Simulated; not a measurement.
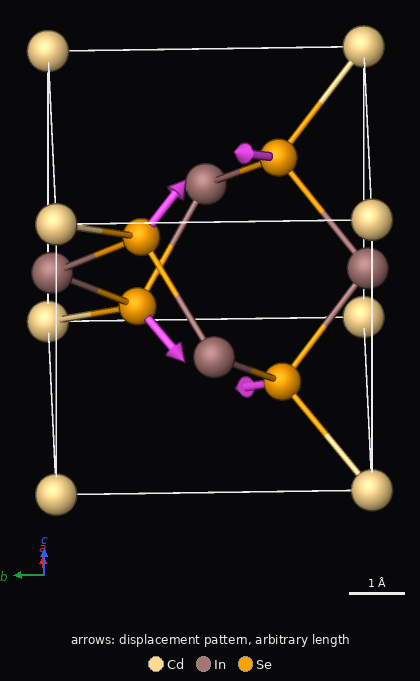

One vibrational mode of a crystal of CdIn$_{2}$Se$_{4}$ at the zone centre. Displacements are drawn as pink arrows; their common scale and sign are arbitrary. Style: ball-and-stick. Shown: the cell of the calculation, from a free direction.

The calculation used DFT PBEsol, scalar-relativistic, plane waves, PAW.

Input
```yaml
crystal:
  lattice:
    - [5.7779274939, 0.0, 0.0]
    - [0.0, 5.7779274939, 0.0]
    - [0.0, 0.0, 5.9185385218]
  atoms:
    - { symbol: Cd, position: [0.0, 0.0, 0.0] }
    - { symbol: In, position: [0.5, 0.0, 0.5] }
    - { symbol: In, position: [0.0, 0.5, 0.5] }
    - { symbol: Se, position: [0.7233409373, 0.2766590627, 0.7711359214] }
    - { symbol: Se, position: [0.2766590627, 0.2766590627, 0.2288640786] }
    - { symbol: Se, position: [0.2766590627, 0.7233409373, 0.7711359214] }
    - { symbol: Se, position: [0.7233409373, 0.7233409373, 0.2288640786] }
basis:
  ecutwfc: 420
kpoints:
  mp_grid: { grid: [6, 6, 6] }
hamiltonian:
  xc: pbesol
scf:
  occupations: { method: gaussian, width: 0.05 }
output:
  eigenvalues: true
phonons:
  method: fd
  supercell: [1, 1, 1]
  amplitude: 0.02
  eigenvectors: true
  dielectric: false
```

Launched with:
```bash
dft run input.yaml --threads 2 --pin off --max-ram 5120MiB --backend cpu --events-out ev --progress --plain --runs-dir out
```

Frequencies are those without the non-analytic (LO–TO) term.

**Give the symmetry, activity and frequency of this mode.**

This is the A₁ mode at 137 cm⁻¹, optical level 5 of 13, counted from below, Raman-active by symmetry. The Cd and In atoms stay at rest; atoms of one kind move against one another, with no net shift of their sublattice.

Cost: the PBEsol phonon run behind this took 6.2 min (wall time) on 2 threads of Arm Neoverse V2, with a peak memory of 1.3 GiB. The host was shared, so the time is rough. The program was a development build.
